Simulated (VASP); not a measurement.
## SnS: dielectric calculation

The run: dielectric calculation of SnS (Fm-3m, 2 atoms in the cell). Method and program: Kohn-Sham DFT of a periodic cell, PBE, VASP PAW PBE potentials, recommended (VASP 6.6.1).

The structure derives from an entry of the Crystallography Open Database. The run did not end well. It belongs to a series of runs on one base structure; here: grid = ENCUT=800 k=12x12x12 EDIFF=1e-08 PREC=Accurate LREAL=False SIGMA=0.01.

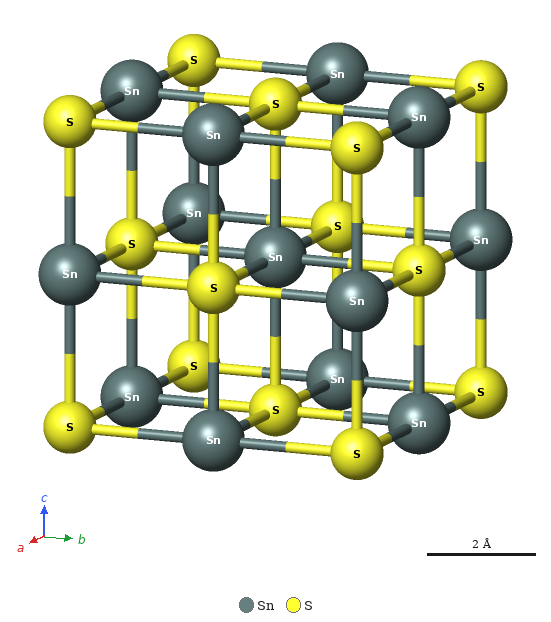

Figure 1. The input geometry (ball-and-stick view of the cell 4 times as large as that of the calculation, set on its symmetry axes, seen slightly off an axis). Near neighbours in the crystal (not all of them lie inside the picture): Sn has 6 S at 2.90 Å; S has 6 Sn at 2.90 Å.

**Outcome**

| quantity | value |
| --- | --- |
| outcome | stopped at the time limit |
| space group (tolerance 0.01 Å) | Fm-3m (225) |
| hardware | 1 thread of AMD EPYC (Zen 3), 64 GiB of memory available, shared host |
| wall time | 18 min |

**What went wrong**

Settings chosen away from the usual ones: grid = ENCUT=800 k=12x12x12 EDIFF=1e-08 PREC=Accurate LREAL=False SIGMA=0.01. The run was cut off by its time limit, so the output is incomplete.

**INCAR**
```
SYSTEM = SnS
PREC = Accurate
ENCUT = 800
EDIFF = 1E-8
ISMEAR = 0
SIGMA = 0.01
LREAL = .False.
LASPH = .True.
NELM = 100
ALGO = Normal
ISIF = 2
LWAVE = .False.
LCHARG = .False.
GGA = PE
LEPSILON = .True.
```

**KPOINTS**
```
regular mesh
0
Gamma
  12 12 12
  0 0 0
```

**POSCAR**
```
SnS
1.0
    0.0000000000      2.9000000000      2.9000000000
    2.9000000000      0.0000000000      2.9000000000
    2.9000000000      2.9000000000      0.0000000000
Sn S
1 1
Direct
    0.5000000000      0.5000000000      0.5000000000
    0.0000000000      0.0000000000      0.0000000000
```

Run as:
```bash
cat potpaw_PBE.64/Sn_d/POTCAR potpaw_PBE.64/S/POTCAR > POTCAR
mpirun -np 1 vasp_std > vasp.out
```

**OSZICAR**
```
N       E                     dE             d eps       ncg     rms          rms(c)
DAV:   1     0.145567061787E+03    0.14557E+03   -0.13081E+04  2028   0.246E+03
DAV:   2     0.591358109398E+01   -0.13965E+03   -0.13697E+03  2082   0.476E+02
DAV:   3    -0.869640740102E+01   -0.14610E+02   -0.14401E+02  2682   0.114E+02
DAV:   4    -0.909711903196E+01   -0.40071E+00   -0.40038E+00  2154   0.205E+01
DAV:   5    -0.910674530290E+01   -0.96263E-02   -0.96260E-02  2836   0.337E+00    0.582E+00
DAV:   6    -0.876807491599E+01    0.33867E+00   -0.10055E+00  2840   0.654E+00    0.391E+00
DAV:   7    -0.876979664039E+01   -0.17217E-02   -0.10989E-01  2156   0.181E+00    0.196E+00
DAV:   8    -0.877188322102E+01   -0.20866E-02   -0.10859E-02  2256   0.113E+00    0.115E-01
DAV:   9    -0.877184444796E+01    0.38773E-04   -0.15405E-03  2870   0.352E-01    0.786E-02
DAV:  10    -0.877199043665E+01   -0.14599E-03   -0.27462E-04  2148   0.112E-01    0.217E-02
[... 66 further cycles ...]
RMM:   5    -0.652438402773E+01   -0.10577E-04   -0.54830E-05  3914   0.368E-02
RMM:   6    -0.652438490110E+01   -0.87336E-06   -0.98320E-06  3913   0.127E-02
RMM:   7    -0.652438511006E+01   -0.20896E-06   -0.16042E-05  3928   0.480E-03
RMM:   8    -0.652438509709E+01    0.12965E-07   -0.10222E-04  3685   0.183E-03
RMM:   9    -0.652438509626E+01    0.83513E-09    0.13960E-05  3186   0.798E-04
RMM:  10    -0.652438481549E+01    0.28076E-06    0.94322E-06  2042   0.227E-04
RMM:  11    -0.652438481201E+01    0.34838E-08    0.55222E-07  1580   0.130E-04
RMM:  12    -0.652438481889E+01   -0.68797E-08    0.22194E-08  1205   0.105E-04
 Linear response to external field (no local field effect), progress :
  Direction:   2
       N       E                     dE             d eps       ncg     rms          rms(c)
RMM:   1    -0.450027990689E+01   -0.45003E+01   -0.29678E+01  2559   0.105E+01
RMM:   2    -0.938314009002E+01   -0.48829E+01   -0.12283E-01  3822   0.264E+00
```

**Parts of OUTCAR**
```
SYSTEM = SnS
   PREC = Accurate
   ENCUT = 800
   EDIFF = 1E-8
   ISMEAR = 0
   LREAL = .False.
   LASPH = .True.
   NELM = 100
   ISIF = 2
   GGA = PE
   LEPSILON = .True.

 Found     72 irreducible k-points:

 Following reciprocal coordinates:
            Coordinates               Weight
  0.000000  0.000000  0.000000      1.000000
  0.083333  0.000000  0.000000      8.000000
  0.166667  0.000000  0.000000      8.000000
  0.250000  0.000000  0.000000      8.000000
  0.333333  0.000000  0.000000      8.000000
  0.416667  0.000000  0.000000      8.000000
   k-points           NKPTS =     72   k-points in BZ     NKDIM =     72   number of bands    NBANDS=     14
   number of dos      NEDOS =    301   number of ions     NIONS =      2
   total plane-waves  NPLWV =  64000
   dimension x,y,z NGX =    40 NGY =   40 NGZ =   40
   dimension x,y,z NGXF=    80 NGYF=   80 NGZF=   80
   ions per type =               1   1
   NGX,Y,Z   is equivalent  to a cutoff of  16.21, 16.21, 16.21 a.u.
   NGXF,Y,Z  is equivalent  to a cutoff of  32.43, 32.43, 32.43 a.u.
 SYSTEM =  SnS
   PREC   = accura    normal or accurate (medium, high low for compatibility)
   ISTART =      0    job   : 0-new  1-cont  2-samecut
   ICHARG =      2    charge: 1-file 2-atom 10-const
   ISPIN  =      1    spin polarized calculation?
   LNONCOLLINEAR =      F non collinear calculations
   LSORBIT =      F    spin-orbit coupling
   LASPH  =      T    aspherical Exc in radial PAW
   ENCUT  =  800.0 eV  58.80 Ry    7.67 a.u.   9.46  9.46  9.46*2*pi/ulx,y,z
   NELM   =    100;   NELMIN=  2; NELMDL= -5     # of ELM steps
   EDIFF  = 0.1E-07   stopping-criterion for ELM
   LREAL  =      F    real-space projection
   EDIFFG = 0.1E-06   stopping-criterion for IOM
   NSW    =      0    number of steps for IOM
   IBRION =     -1    ionic relax: 0-MD 1-quasi-New 2-CG
   NFREE  =      0    steps in history (QN), initial steepest desc. (CG)
   ISIF   =      2    stress and relaxation
   ISYM   =      2    0-nonsym 1-usesym 2-fastsym
   POTIM  = 0.5000    time-step for ionic-motion
   TEBEG  =    0.0;   TEEND  =   0.0 temperature during run
   PSTRESS=    0.0 pullay stress
   NELECT =      20.0000    total number of electrons
   NUPDOWN=      -1.0000    fix difference up-down
   EMIN   =  10.00;   EMAX   =-10.00  energy-range for DOS
   EFERMI =   0.00;   METHOD = LEGACY
   ISMEAR =     0;   SIGMA  =   0.01  broadening in eV -4-tet -1-fermi 0-gaus
   EFERMI_NEDOS =   21; number of points for ismear=-14 and -15
   IALGO  =     38    algorithm
   IMIX   =      4    mixing-type and parameters
     AMIX     =   0.40;   BMIX     =  1.00
     AMIX_MAG =   1.60;   BMIX_MAG =  1.00
  volume/ion in A,a.u.               =      24.39       164.59
  Fermi-wavevector in a.u.,A,eV,Ry     =   1.216214  2.298312 20.125434  1.479178
  Thomas-Fermi vector in A             =   2.351576
   LORBIT       =      0    0 simple, 1 ext, 2 COOP (PROOUT), +10 PAW based schemes
   GGA     = PE    functional components
   LHFCALC =     F    Hartree Fock is set to
   AEXX    =    0.0000 exact exchange contribution
   IVDW    =     0    specifies the selected vdW correction
   LEPSILON=     T    determine dielectric tensor
   LRPA    =     F    only Hartree local field effects (RPA)
 non-spin polarized calculation
 Gauss-broadening in eV      SIGMA  =   0.01
  energy-cutoff  :      800.00
  volume of cell :       48.78
 maximum number of plane-waves:      2541
 NGX is ok and might be reduce to    40
   NGX = 19   NGY = 19   NGZ = 19

--------------------------------------- Ionic step        1  -------------------------------------------

 number of electron      20.0000001 magnetization

 E-fermi :   6.6809     XC(G=0):  -9.8183     alpha+bet :-11.6055

 val. band max:        6.6281267396   @ k =   0.5000   0.0000   0.0000
 cond. band min:       7.0009693880   @ k =  -0.4167   0.0833   0.0000
 fundamental gap:      0.3728426484
 Fermi energy:         6.6809253244

 k-point     1 :       0.0000    0.0000    0.0000
  band No.  band energies     occupation
      1     -15.0297      2.00000
      2     -15.0297      2.00000
      3     -15.0297      2.00000
      4     -15.0209      2.00000
      5     -15.0209      2.00000
      6      -7.3985      2.00000
      7       1.7966      2.00000
      8       4.0185      2.00000
      9       4.0185      2.00000
     10       4.0185      2.00000
     11      11.4370      0.00000
     12      11.4370      0.00000
     13      11.4370      0.00000
     14      12.5765      0.00000

 k-point     2 :       0.0833    0.0000    0.0000
  band No.  band energies     occupation
      1     -15.0295      2.00000
      2     -15.0289      2.00000
      3     -15.0289      2.00000
      4     -15.0211      2.00000
      5     -15.0211      2.00000
      6      -7.3419      2.00000
      7       1.4291      2.00000
      8       4.0265      2.00000
      9       4.0265      2.00000
     10       4.3332      2.00000
     11      10.8455      0.00000
     12      10.9729      0.00000
     13      10.9729      0.00000
     14      12.7015      0.00000

 k-point     3 :       0.1667    0.0000    0.0000
  band No.  band energies     occupation
      1     -15.0288      2.00000
      2     -15.0279      2.00000
      3     -15.0279      2.00000
      4     -15.0205      2.00000
      5     -15.0205      2.00000
      6      -7.1784      2.00000
      7       0.6681      2.00000
      8       4.0521      2.00000
      9       4.0521      2.00000
     10       4.9377      2.00000
     11       9.8509      0.00000
     12      10.1243      0.00000
     13      10.1243      0.00000
     14      12.7995      0.00000

 k-point     4 :       0.2500    0.0000    0.0000
  band No.  band energies     occupation
      1     -15.0292      2.00000
      2     -15.0292      2.00000
      3     -15.0279      2.00000
      4     -15.0170      2.00000
      5     -15.0170      2.00000
      6      -6.9295      2.00000
      7      -0.1615      2.00000
      8       4.0974      2.00000
      9       4.0974      2.00000
     10       5.5256      2.00000
     11       8.9180      0.00000
     12       9.3043      0.00000
     13       9.3043      0.00000
     14      13.0562      0.00000

 k-point     5 :       0.3333    0.0000    0.0000
  band No.  band energies     occupation
      1     -15.0315      2.00000
      2     -15.0315      2.00000
      3     -15.0271      2.00000
      4     -15.0125      2.00000
      5     -15.0125      2.00000
      6      -6.6399      2.00000
      7      -0.9097      2.00000
      8       4.1570      2.00000
      9       4.1570      2.00000
     10       6.0141      2.00000
     11       8.1435      0.00000
     12       8.6445      0.00000
     13       8.6445      0.00000
     14      13.6121      0.00000

 k-point     6 :       0.4167    0.0000    0.0000
  band No.  band energies     occupation
      1     -15.0333      2.00000
      2     -15.0333      2.00000
      3     -15.0265      2.00000
      4     -15.0091      2.00000
      5     -15.0091      2.00000
      6      -6.3902      2.00000
      7      -1.4499      2.00000
      8       4.2120      2.00000
      9       4.2120      2.00000
     10       6.4074      2.00000
     11       7.5525      0.00000
     12       8.2140      0.00000
     13       8.2140      0.00000
     14      14.4060      0.00000

 [... further k-points ...]

  FORCE on cell =-STRESS in cart. coord.  units (eV):
  Direction    XX          YY          ZZ          XY          YZ          ZX
  --------------------------------------------------------------------------------------
  -------------------------------------------------------------------------------------
  Total        0.4454549      0.4454549      0.4454549      0.0000000      0.0000000     -0.0000000
  in kB       14.6315487     14.6315487     14.6315487      0.0000000      0.0000000     -0.0000000
  external PRESSURE =      14.6315487 kB  Pullay stress =       0.0000000 kB

 VOLUME and BASIS-vectors are now :
 -----------------------------------------------------------------------------
  energy-cutoff  :      800.00
  volume of cell :       48.78
      direct lattice vectors                 reciprocal lattice vectors
     0.000000000  2.900000000  2.900000000    -0.172413793  0.172413793  0.172413793
     2.900000000  0.000000000  2.900000000     0.172413793 -0.172413793  0.172413793
     2.900000000  2.900000000  0.000000000     0.172413793  0.172413793 -0.172413793

 POSITION                                       TOTAL-FORCE (eV/Angst)
 -----------------------------------------------------------------------------------
      2.90000      2.90000      2.90000         0.000000     -0.000000     -0.000000
      0.00000      0.00000      0.00000         0.000000      0.000000      0.000000
 -----------------------------------------------------------------------------------
    total drift:                               -0.000000     -0.000000      0.000000

  FREE ENERGIE OF THE ION-ELECTRON SYSTEM (eV)
  ---------------------------------------------------
  free  energy   TOTEN  =        -8.7720000418 eV

  energy  without entropy=       -8.7720000418  energy(sigma->0) =       -8.77200004

--------------------------------------- Ionic step        2  -------------------------------------------

------------------------ aborting loop because EDIFF is reached ----------------------------------------

--------------------------------------- Ionic step        3  -------------------------------------------

------------------------ aborting loop because EDIFF is reached ----------------------------------------

--------------------------------------- Ionic step        1  -------------------------------------------

 Free energy of the ion-electron system (eV)
  ---------------------------------------------------
  ---------------------------------------------------
  free energy    TOTEN  =        -6.52438482 eV

  energy without entropy =       -6.52438482

------------------------ aborting loop because EDIFF is reached ----------------------------------------
```
